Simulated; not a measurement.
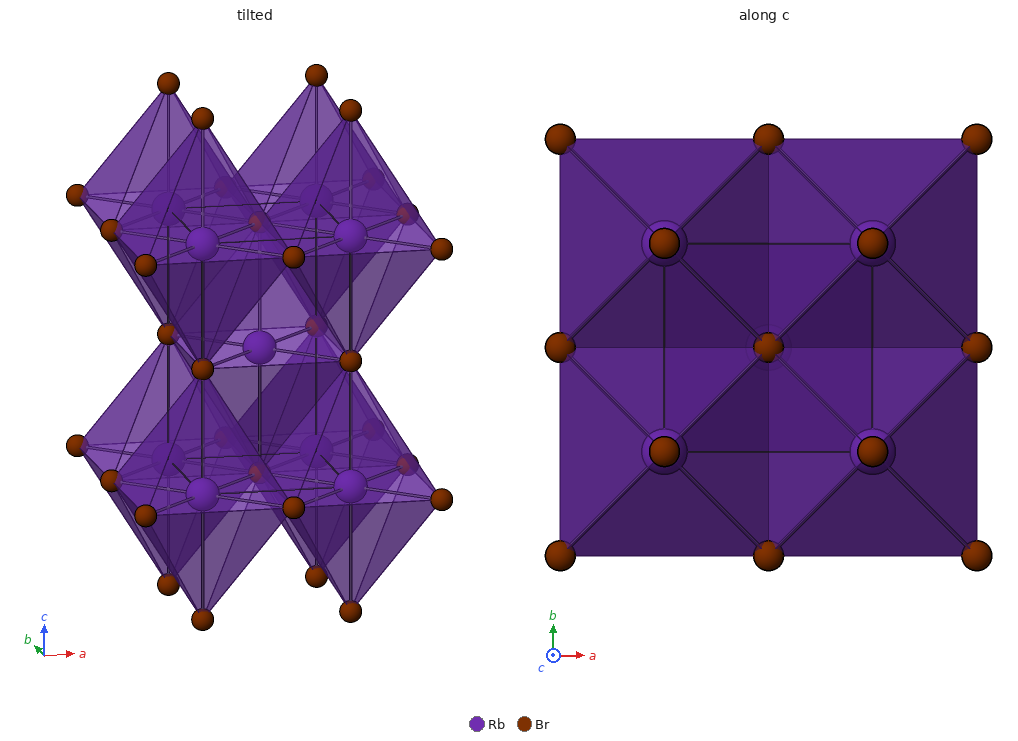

The crystal in a polyhedral representation, seen slightly off an axis and along the c axis. One conventional unit cell is framed, with atoms on its boundary repeated. A few atoms beyond the faces are included.

RbBr, space group I4/mmm (No. 139), a = 4.56 Å, b = 4.56 Å, c = 7.74 Å, α = 90.00°, β = 90.00°, γ = 90.00°.

Computational set-up: DFT PBEsol, scalar-relativistic, plane waves, PAW, plane-wave cutoff 420 eV, k-points about 0.27 Å⁻¹ apart, Gaussian smearing of 0.05 eV, no spin polarisation.

Q: Predict the gap.

A: An insulator at this level, with a gap of 4.09 eV on the k-mesh (the true edges may lie between mesh points, so the gap can be somewhat smaller).

Q: State the hydrostatic pressure.

A: The computed pressure is 1.3 GPa (compressed: it would expand). The stress isn't hydrostatic: its largest component is 2.6 GPa in size.

Starting structure: a structure as deposited in the Crystallography Open Database. The cell was then strained or its atoms displaced on purpose. An electronic-structure calculation with the program was run on it.

Time and hardware: the PBEsol single point behind this (2 atoms in its input) needed 1.1 s on one thread (processor not recorded). Command: `dft run input.yaml --threads 1 --pin off --max-ram 1228MiB --backend cpu --events-out ev --progress --plain --runs-dir out`. The program was a development build.
